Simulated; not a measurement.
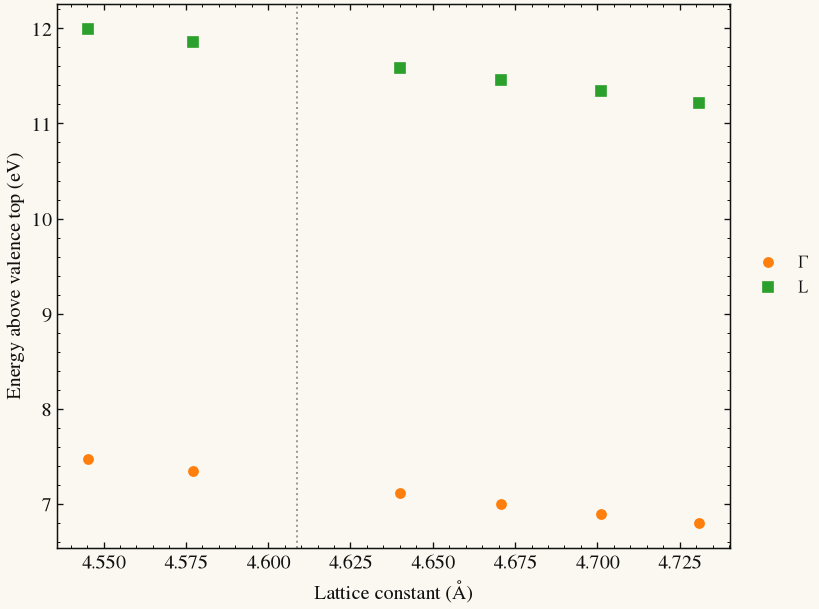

Lowest conduction level at each named k point, counted from the valence-band top at Γ. One run is left out (dotted line).

System: rocksalt NaF, space group Fm-3m, 2 atoms in the primitive cell. The cell is scaled uniformly. Method: r2SCAN, all-electron LAPW, no spin polarisation, no spin-orbit coupling, 10×10×10 k mesh, Fermi-Dirac smearing of 0.05 eV.

| cell | Γ (eV) | L (eV) | pressure (GPa) |
| --- | --- | --- | --- |
| a = 4.545 Å | 7.47 | 12.00 | 1.9 |
| a = 4.577 Å | 7.34 | 11.86 | 0.6 |
| a = 4.640 Å | 7.11 | 11.59 | −1.5 |
| a = 4.671 Å | 7.00 | 11.46 | −2.4 |
| a = 4.701 Å | 6.90 | 11.34 | −3.2 |
| a = 4.731 Å | 6.80 | 11.22 | −3.9 |

> Estimate the values at a = 4.609 Å.

Fits through the other points against the logarithm of the volume give 7.23 eV at Γ and 11.72 eV at L (straight lines). The run itself gives 7.22 and 11.72 eV, within 0.01 eV of the estimates.

> What are the deformation potentials dE/d ln V?

Straight lines against ln V have slopes of −5.6 eV at Γ and −6.5 eV at L.

> Which of these conduction levels is lowest, and does that change?

The lowest is the one at Γ, over the whole range, so among these points the gap stays direct.

LDA, GGA and most meta-GGA functionals understate gaps.

Wall time of the runs with 2 atoms in the input: r2SCAN single point (5 runs), 5.7 to 5.9 s each; r2SCAN band structure, 7.9 s. They ran on one thread of Intel Xeon Platinum 8259CL (Skylake/Cascade Lake). Each time covers all that its run computed. The hosts were shared with other jobs. The program was a development build.
